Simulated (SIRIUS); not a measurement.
System: Nb$_{3}$Au.

```
CELL_PARAMETERS angstrom
5.21500 0.00000 0.00000
0.00000 5.21500 0.00000
0.00000 0.00000 5.21500
ATOMIC_POSITIONS crystal
Au 0.50000 0.50000 0.50000
Au 0.00000 0.00000 0.00000
Nb 0.00000 0.50000 0.25000
Nb 0.00000 0.50000 0.75000
Nb 0.50000 0.25000 0.00000
Nb 0.75000 0.00000 0.50000
Nb 0.50000 0.75000 0.00000
Nb 0.25000 0.00000 0.50000
```

Space group Pm-3n.

Level of theory: Kohn-Sham DFT of a periodic cell, PBE, all-electron FP-LAPW in SIRIUS 7.12.0.

### Predict the electron density between the atoms.

Nb–Nb (2.61 Å): ρ is about 0.46 e/Å³ halfway.
Nb–Au (2.92 Å): ρ is about 0.29 e/Å³ halfway.

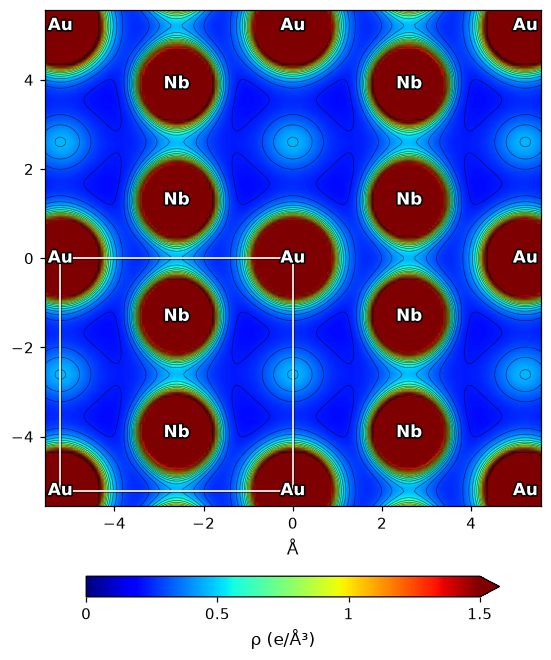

Computed electron density on the (010) plane of the conventional cell. 

The PBE single point behind this (8 atoms in its input) took 11 min on one thread of Arm Neoverse V1. The host was shared with other jobs.
